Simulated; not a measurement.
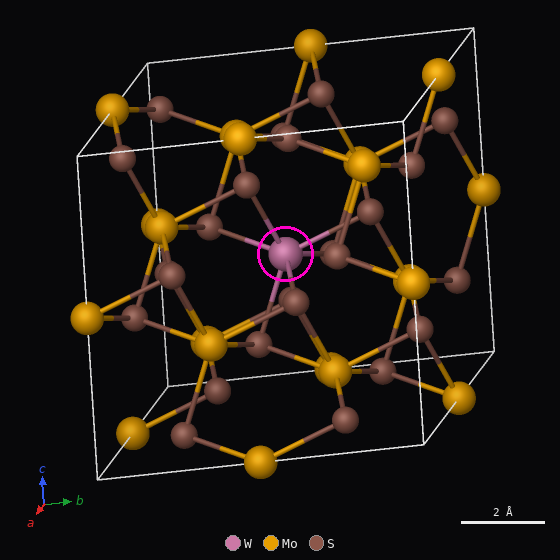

Figure: ball-and-stick view slightly off an axis. Thin lines show the supercell, with boundary atoms drawn in all their periodic places. The host is MoS₂, in a cell of 36 sites, and the cell carries a charge of -1. A ring marks the defect's site.

What defect is present?

Answer. Tungsten on a molybdenum site (a substitutional impurity). It is bonded to six S in a trigonal prismatic arrangement at about 2.4 Å. Some metal-metal contacts may not be counted.

Results below were computed with an electronic-structure code, DFT PBE+D3(BJ), scalar-relativistic, plane waves, PAW; the settings were a 420 eV plane-wave basis, k-points on a 2×2×2 grid, Gaussian smearing of 0.01 eV, collinear spins.

Does the defective cell carry a moment?

Answer. No net moment in this solution.

The atoms were relaxed in the host's cell with the program, DFT PBE+D3(BJ), scalar-relativistic, plane waves, PAW.

Cost: the PBE+D3(BJ) relaxation behind this (36 atoms in its input) took 2.8 min of wall time on 4 threads of Intel Xeon Platinum 8223CL (Skylake/Cascade Lake), with a peak memory of 3 GiB. The machine was shared, so the time is rough. The program was a development build.
